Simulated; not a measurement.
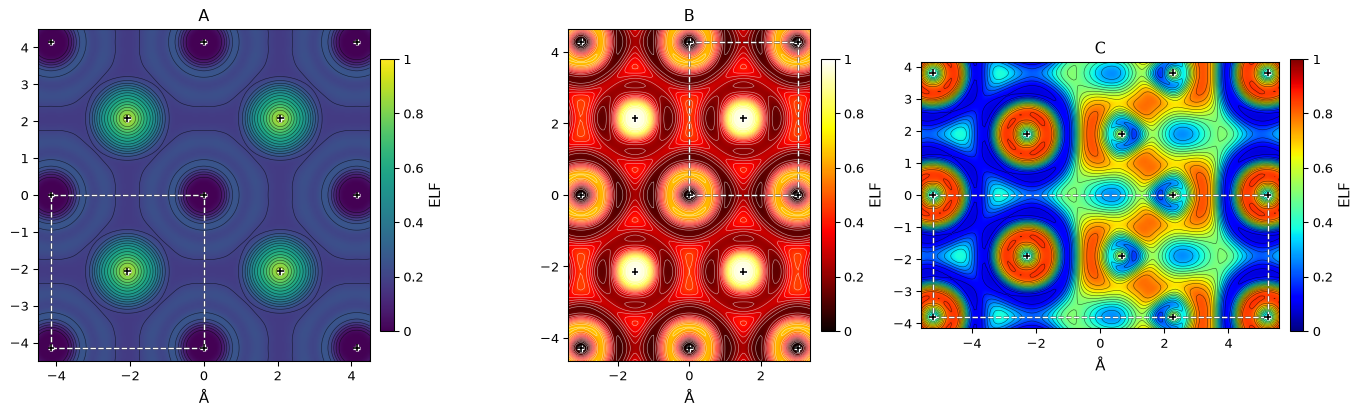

The ELF of 3 systems, each on a plane through atoms (crosses mark nuclei in the plane).

These are results of DFT PBEsol, scalar-relativistic, plane waves, PAW, not measurements.

System 1: YSi, the (100) plane of the conventional cell. Space group Cmcm; a cell that goes back to a database of computed crystals (as listed there, or changed since), not necessarily the ambient phase.

```yaml
crystal:
  lattice:
    - [4.23416, 0.00000, 0.00000]
    - [0.00000, 10.45325, 0.00000]
    - [0.00000, 0.00000, 3.80807]
  atoms:
    - { symbol: Y, position: [0.00000, 0.85967, 0.75000] }
    - { symbol: Y, position: [0.50000, 0.35967, 0.75000] }
    - { symbol: Y, position: [0.00000, 0.14033, 0.25000] }
    - { symbol: Y, position: [0.50000, 0.64033, 0.25000] }
    - { symbol: Si, position: [0.00000, 0.57623, 0.75000] }
    - { symbol: Si, position: [0.50000, 0.07623, 0.75000] }
    - { symbol: Si, position: [0.00000, 0.42377, 0.25000] }
    - { symbol: Si, position: [0.50000, 0.92377, 0.25000] }
```

System 2: TiCo, the (101) plane of the conventional cell. Space group Pm-3m; a structure from a database of computed crystals, not necessarily the ambient phase; changed on purpose from its base cell (volume × 1.10); computed pressure about −14 GPa in this cell; spin-polarised.

```
Ti Co
1.0
     3.03336    0.00000    0.00000
     0.00000    3.03336    0.00000
     0.00000    0.00000    3.03336
Ti Co
1 1
Direct
  0.00000 0.00000 0.00000
  0.50000 0.50000 0.50000
```

System 3: InAg₃, the (010) plane of the conventional cell. Space group Pm-3m.

```cif
data_structure
_symmetry_space_group_name_H-M 'P 1'
_symmetry_Int_Tables_number 1
_cell_length_a 4.1440
_cell_length_b 4.1440
_cell_length_c 4.1440
_cell_angle_alpha 90.000
_cell_angle_beta 90.000
_cell_angle_gamma 90.000
_cell_volume 71.16
loop_
_atom_site_label
_atom_site_type_symbol
_atom_site_fract_x
_atom_site_fract_y
_atom_site_fract_z
_atom_site_occupancy
In1 In 0.00000 0.00000 0.00000 1
Ag1 Ag 0.00000 0.50000 0.50000 1
Ag2 Ag 0.50000 0.00000 0.50000 1
Ag3 Ag 0.50000 0.50000 0.00000 1
```

Question: Match each panel to its system.

Answer: Panel A is system 3, InAg₃: the plane holds In and Ag. In–Ag (2.93 Å): the ELF is about 0.25 at the midpoint (no shared electron pair shows on this line). Panel B is system 2, TiCo: the plane holds Ti and Co. Ti–Co (2.63 Å): the ELF is about 0.25 at the midpoint; no localised pair shows between them. Panel C is system 1, YSi: the plane holds Y and Si. Si–Si (2.48 Å): the ELF peaks at about 0.80 between the atoms.

Wall time of the runs: PBEsol single point (2 runs, 2 to 4 atoms), 20 to 30 s each on one thread of Intel Xeon at 2.5 GHz (Skylake/Cascade Lake); PBEsol cell relaxation (4 atoms), 2.6 min on one thread of Arm Neoverse V2. Launch command: `dft run input.yaml --threads 1 --pin off --max-ram 2560MiB --backend cpu --events-out ev --progress --plain --runs-dir out`. The times give a sense of scale, and aren't a controlled comparison. The hosts were shared with other jobs. The program was a development build.
